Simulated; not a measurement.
**ZrN: density, localisation and related maps**

The calculation's input:

```
crystal:
  lattice:
    - [0.0, 2.3, 2.3]
    - [2.3, 0.0, 2.3]
    - [2.3, 2.3, 0.0]
  atoms:
    - { symbol: Zr, position: [0.5, 0.5, 0.5] }
    - { symbol: "N", position: [0.0, 0.0, 0.0] }
scf:
  occupations: { method: methfessel_paxton, width: 0.1 }
output:
  forces: true
  stress: true
  eigenvalues: true
  write_density: true
  write_potential: true
  elf: true
  volumetric_format: npy
kpoints:
  mp_grid: { grid: [18, 18, 18] }
hamiltonian:
  xc: lda
relax:
  f_tol: 0.002
  adjacent_minimum: "off"
  cell: { stress_tol: 0.05, p_target: 0 }
```

Run with:

```sh
dft run input.yaml --threads 4 --pin off --max-ram 12288MiB --backend cpu --events-out ev --progress --plain --runs-dir out
```

Below, planes, directions and counts refer to the conventional cell (a = 4.52 Å, b = 4.52 Å, c = 4.52 Å, α = 90.00°, β = 90.00°, γ = 90.00°).

The fields are those of the relaxed geometry.

Space group Fm-3m; computed without spin polarisation.

Level of theory: DFT LDA, scalar-relativistic, plane waves, PAW.

The density is the valence pseudo-density of a PAW calculation; it isn't the true density close to the nuclei.

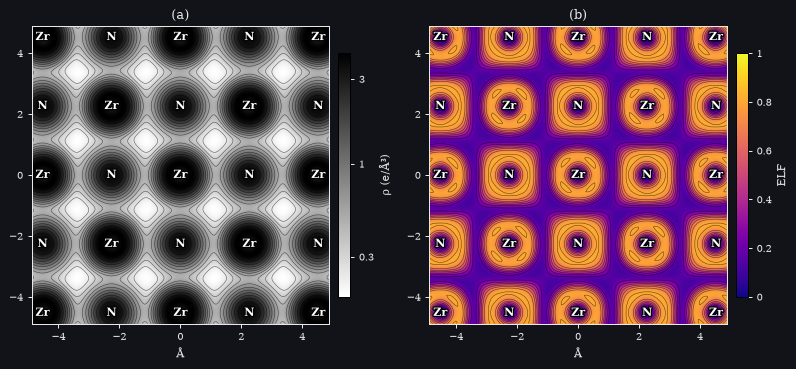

Figure 1. (a) valence pseudo-density; (b) ELF on the (100) plane of the conventional cell.

What does the map show?

- The section cuts through Zr and N sites.
- Zr–N (2.26 Å): ρ is about 0.49 e/Å³ halfway; the ELF peaks at about 0.80 in the valence shell of N, 0.7 Å from its nucleus, and drops to about 0.15 between the two atoms (no shared electron pair shows on this line).
- Zr–Zr (3.20 Å): ρ is about 0.18 e/Å³ halfway; the ELF is about 0.15 at the midpoint (no shared electron pair shows on this line).
- Between the atoms the lowest density in this plane is 0.18 e/Å³.
- The features right at Zr lie inside the PAW spheres, where the map follows smoothed inner orbitals and isn't to be read closely.

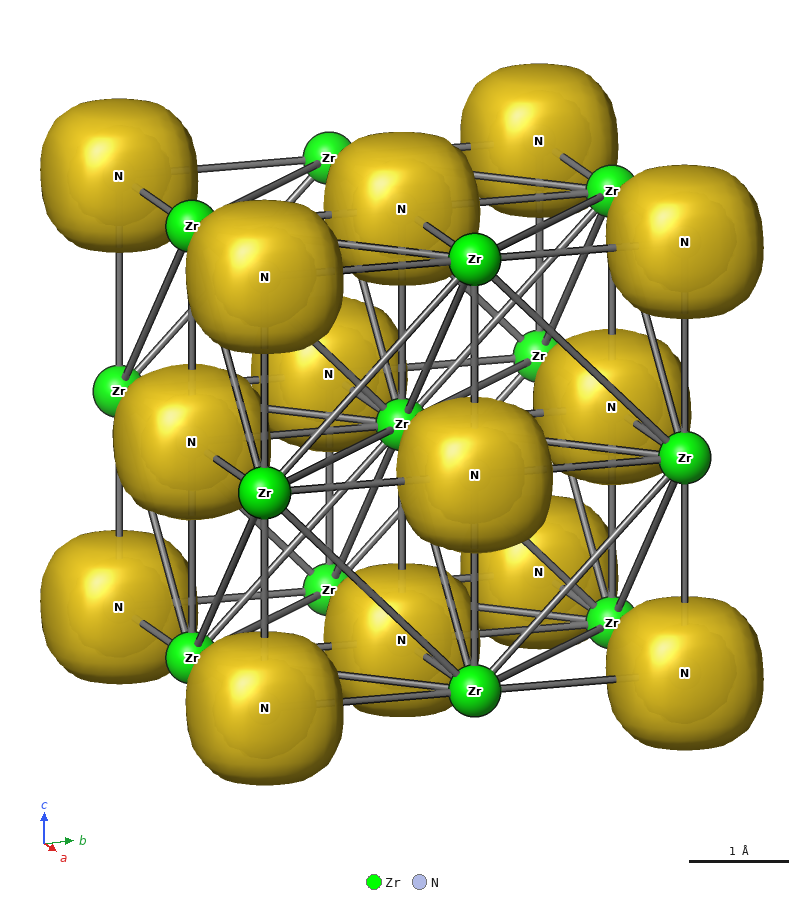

Figure 2. Isosurface of the ELF at 0.75 (yellow), seen slightly off an axis. Core shells and regions of very low density are left out. Sticks mark near contacts.

Where are the electrons localised?

At this value the surface marks out four regions wrapped around N (the valence shell of each), counted in one cell of 8 atoms. Regions shared between cells count once.

Metal or insulator at this level of theory?

It is metallic or semimetallic at this level of theory: no gap opens.

The LDA cell relaxation behind this (2 atoms in its input) needed 6.2 s of wall time on 4 threads of AMD EPYC 9R14 (Zen 4), with a peak memory of 0.43 GiB. The host was shared, and the program was a development build.
